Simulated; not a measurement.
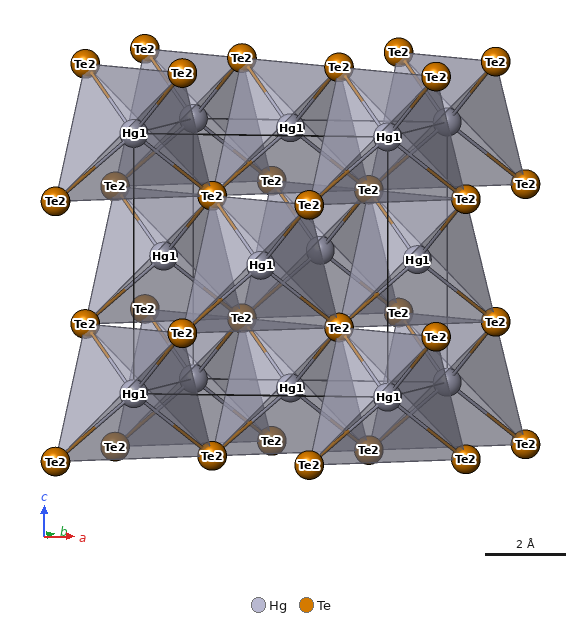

Fig. 1: The structure (polyhedral view of the cell 4 times as large as that of the calculation, set on its symmetry axes, seen at an oblique angle; polyhedra are completed across the faces of the cell; atoms are numbered from 1 in the order of the input). An atom can appear more than once, as a periodic image.

**From HgTe to HgS**

System: HgTe (2 atoms in the cell).
Method of the first run: DFT PBEsol, scalar-relativistic, plane waves, PAW, no spin polarisation.
System of the second run: HgS (F-43m, 2 atoms in the cell).

On the first run: The structure derives from a Materials Project entry. On the second run: The structure was made by swapping elements on the sites of another compound; it need not be a known phase. It belongs to a series of runs on one base structure; here: Te -> S on all its sites. Text and figures count atoms from 1; the logs count them from 0 in places.

The input, the first run:
```yaml
crystal:
  lattice:
    - [0.0, 3.2899842045, 3.2899842045]
    - [3.2899842045, 0.0, 3.2899842045]
    - [3.2899842045, 3.2899842045, 0.0]
  atoms:
    - { symbol: Hg, position: [0.0, 0.0, 0.0] }
    - { symbol: Te, position: [0.25, 0.25, 0.25] }
basis:
  ecutwfc: 420
kpoints:
  mp_grid: { grid: [6, 6, 6] }
hamiltonian:
  xc: pbesol
scf:
  occupations: { method: gaussian, width: 0.1 }
output:
  forces: true
  stress: true
  eigenvalues: true
```

Command:
```bash
dft run input.yaml --threads 2 --pin off --max-ram 5120MiB --backend cpu --events-out ev --progress --plain --runs-dir out
```

Hardware: 2 threads of Arm Neoverse V1, 24 GiB of memory available, shared host.

Output, shortened to warnings, some set-up lines, iterations and results (the first run):
```
Basis set: ecut = 420 eV, 1411 PW (Γ), exchange–correlation on 64×64×64 points (8 copies of the dense FFT grid, shifted against one another)
Symmetry: 24 space group operations
k-points: 16 of 216 (time reversal used)
Initial density: superposition of atomic densities (neutral atoms: chi_scale 0, normalization atom), corrected by the library's trained network
[...]
SCF iter   1: F=—  HF=-20569.796341 eV  |F-HF|=—  |Δ(HF+E_count)|=         —  Δρ=2.48e-3  dr2=6.88e-3  ethr=1.77e-3  ⟨swp⟩=5.9  Hψ=1629  notcnv=0
SCF iter   2: F=—  HF=-20569.794513 eV  |F-HF|=—  |Δ(HF+E_count)|=   1.83e-3  Δρ=7.45e-4  dr2=2.58e-4  ethr=1.91e-5  ⟨swp⟩=2.4  Hψ=730  notcnv=0
SCF iter   3: F=—  HF=-20569.794752 eV  |F-HF|=—  |Δ(HF+E_count)|=   2.39e-4  Δρ=3.80e-4  dr2=6.38e-5  ethr=7.18e-7  ⟨swp⟩=2.0  Hψ=481  notcnv=0
SCF iter   4: F=—  HF=-20569.794831 eV  |F-HF|=—  |Δ(HF+E_count)|=   7.92e-5  Δρ=1.47e-4  dr2=1.68e-5  ethr=1.77e-7  ⟨swp⟩=2.0  Hψ=496  notcnv=0
SCF iter   5: F=—  HF=-20569.794838 eV  |F-HF|=—  |Δ(HF+E_count)|=   7.30e-6  Δρ=1.85e-5  dr2=1.38e-7  ethr=4.67e-8  ⟨swp⟩=2.0  Hψ=484  notcnv=0
SCF iter   6: F=-20569.794839 eV  HF=-20569.794839 eV  |F-HF|=3.56e-9  |Δ(HF+E_count)|=   4.41e-7  Δρ=2.47e-6  dr2=5.05e-9  ethr=2.78e-10  ⟨swp⟩=6.9  Hψ=1536  notcnv=0
SCF 1 converged in 6 iterations: F = -20569.794839 eV  dr2 = 5.05e-9
SCF converged after 6 iterations
Free energy (F): -20569.794839 eV
Harris-Foulkes:  -20569.794839 eV  (|F-HF|=3.56e-9)
Internal energy: -20569.794124 eV  (E = F + TS)
E sigma→0 (E₀):  -20569.794481 eV
Entropy (-TS):   -0.000715 eV (-0.358 meV/atom)
Fermi energy:    7.784411 eV
--- Per-component energies (eV) ---
  E_band       = -798.710145
  E_kinetic    = 783.470031
  E_local      = -4923.851795  (includes V_loc(G=0)·N_el)
  E_nonlocal   = -231.485528
  E_hartree    = 2380.717546
  E_xc         = -341.429704
  E_vxc        = -364.702837  (∫ρ·V_xc dr)
  E_paw        = -14385.329282  (= ΣΔE_a)
  E_vpaw       = -823.580428  (= ΣTr[D̂ρ^β])
  E_aug_tail   = 0.000668  (compensation charges beyond the density's cutoff)
  E_ewald      = -3852.589527
  E_core_change = 0.703466  (= ΣΔE_core)
  E_smearing   = -0.000715  (= −TS)
  E_closure    = -0.000000  (closes the sum)
  Σ components = -20569.794839   (vs F -20569.794839, Δ=0.00e0)
--- Forces (eV/Å), atoms counted from 1 ---
  atom   1  Hg     0.00000000    -0.00000000    -0.00000000
  atom   2  Te    -0.00000000     0.00000000     0.00000000
  max |Σ_I F_I| component: 1.02e-16 eV/Å
--- Stress (GPa, compression-positive) ---
       -1.189479       0.000000      -0.000000
        0.000000      -1.189479       0.000000
       -0.000000       0.000000      -1.189479
  P = ⅓ Tr σ = -1.1895 GPa (-11.895 kbar)
```

For the second run the input was changed thus:
```diff
-    - [0.0, 3.2899842045, 3.2899842045]
-    - [3.2899842045, 0.0, 3.2899842045]
-    - [3.2899842045, 3.2899842045, 0.0]
+    - [0.0, 2.9841583994, 2.9841583994]
+    - [2.9841583994, 0.0, 2.9841583994]
+    - [2.9841583994, 2.9841583994, 0.0]
-    - { symbol: Te, position: [0.25, 0.25, 0.25] }
+    - { symbol: S, position: [0.25, 0.25, 0.25] }
```

What does this change do to the results?

The total energies belong to different systems, so their difference says nothing on which is more stable or more accurate. The pressure goes from −1.19 to −2.48 GPa. The volume per atom goes from 35.61 to 26.57 Å³. The number of SCF iterations is the same. The plane waves at Γ go from 1411 to 1037.

Output, shortened to warnings, some set-up lines, iterations and results (the second run):
```
Basis set: ecut = 420 eV, 1037 PW (Γ), exchange–correlation on 60×60×60 points (8 copies of the dense FFT grid, shifted against one another)
Symmetry: 24 space group operations
k-points: 16 of 216 (time reversal used)
Initial density: superposition of atomic densities (neutral atoms: chi_scale 0, normalization atom), corrected by the library's trained network
[...]
SCF iter   1: F=—  HF=-14553.257452 eV  |F-HF|=—  |Δ(HF+E_count)|=         —  Δρ=4.63e-3  dr2=1.88e-2  ethr=1.77e-3  ⟨swp⟩=5.2  Hψ=1330  notcnv=0
SCF iter   2: F=—  HF=-14553.252561 eV  |F-HF|=—  |Δ(HF+E_count)|=   4.89e-3  Δρ=1.37e-3  dr2=1.16e-3  ethr=7.22e-5  ⟨swp⟩=2.0  Hψ=533  notcnv=0
SCF iter   3: F=—  HF=-14553.252295 eV  |F-HF|=—  |Δ(HF+E_count)|=   2.66e-4  Δρ=5.99e-4  dr2=1.16e-4  ethr=4.46e-6  ⟨swp⟩=2.2  Hψ=392  notcnv=0
SCF iter   4: F=—  HF=-14553.252302 eV  |F-HF|=—  |Δ(HF+E_count)|=   7.57e-6  Δρ=2.51e-4  dr2=1.76e-5  ethr=4.44e-7  ⟨swp⟩=2.8  Hψ=439  notcnv=0
SCF iter   5: F=—  HF=-14553.252325 eV  |F-HF|=—  |Δ(HF+E_count)|=   2.22e-5  Δρ=2.36e-5  dr2=1.59e-7  ethr=6.75e-8  ⟨swp⟩=2.4  Hψ=369  notcnv=0
SCF iter   6: F=-14553.252325 eV  HF=-14553.252325 eV  |F-HF|=6.64e-9  |Δ(HF+E_count)|=   2.55e-7  Δρ=2.96e-6  dr2=2.44e-9  ethr=3.85e-10  ⟨swp⟩=5.2  Hψ=1187  notcnv=0
SCF 1 converged in 6 iterations: F = -14553.252325 eV  dr2 = 2.44e-9
SCF converged after 6 iterations
Free energy (F): -14553.252325 eV
Harris-Foulkes:  -14553.252325 eV  (|F-HF|=6.64e-9)
Internal energy: -14553.251607 eV  (E = F + TS)
E sigma→0 (E₀):  -14553.251966 eV
Entropy (-TS):   -0.000718 eV (-0.359 meV/atom)
Fermi energy:    7.304240 eV
--- Per-component energies (eV) ---
  E_band       = -514.797539
  E_kinetic    = 707.471635
  E_local      = -3516.982624  (includes V_loc(G=0)·N_el)
  E_nonlocal   = 105.687724
  E_hartree    = 1491.521997
  E_xc         = -313.307662
  E_vxc        = -346.754099  (∫ρ·V_xc dr)
  E_paw        = -10384.381624  (= ΣΔE_a)
  E_vpaw       = -447.265322  (= ΣTr[D̂ρ^β])
  E_aug_tail   = 0.000895  (compensation charges beyond the density's cutoff)
  E_ewald      = -2643.652549
  E_core_change = 0.390601  (= ΣΔE_core)
  E_smearing   = -0.000718  (= −TS)
  E_closure    = -0.000000  (closes the sum)
  Σ components = -14553.252325   (vs F -14553.252325, Δ=0.00e0)
--- Forces (eV/Å), atoms counted from 1 ---
  atom   1  Hg     0.00000000     0.00000000    -0.00000000
  atom   2  S     -0.00000000     0.00000000     0.00000000
  max |Σ_I F_I| component: 2.31e-16 eV/Å
--- Stress (GPa, compression-positive) ---
       -2.481689       0.000000      -0.000000
       -0.000000      -2.481689       0.000000
       -0.000000       0.000000      -2.481689
  P = ⅓ Tr σ = -2.4817 GPa (-24.817 kbar)
```

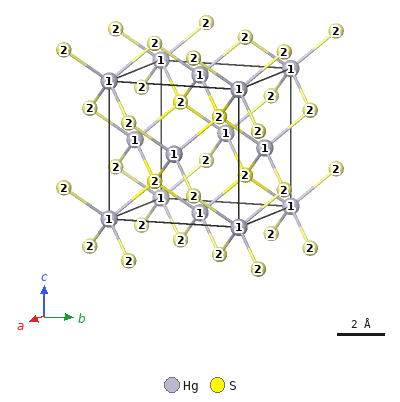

Fig. 2: The input structure of the second run (ball-and-stick view of the cell 4 times as large as that of the calculation, set on its symmetry axes, seen slightly off an axis; neighbours outside the cell are drawn fainter; atoms are numbered from 1 in the order of the input). An atom can appear more than once, as a periodic image.

The two runs side by side:

| quantity | the first run | the second run |
| --- | --- | --- |
| outcome | converged | converged |
| free energy per atom (eV) | −10284.8974 | −7276.6262 |
| gap on the mesh (eV) | 0.00 | 0.00 |
| pressure (GPa) | −1.19 | −2.48 |
| volume per atom (Å³) | 35.61 | 26.57 |
| largest force (eV/Å) | 0.000 | 0.000 |
| SCF iterations | 6 | 6 |
| irreducible k-points | 16 | 16 |
| plane waves at Γ | 1411 | 1037 |
| wall time (shared host) | 1.5 s | 0.9 s |

For both runs: Spin–orbit coupling is left out, which matters for Hg.
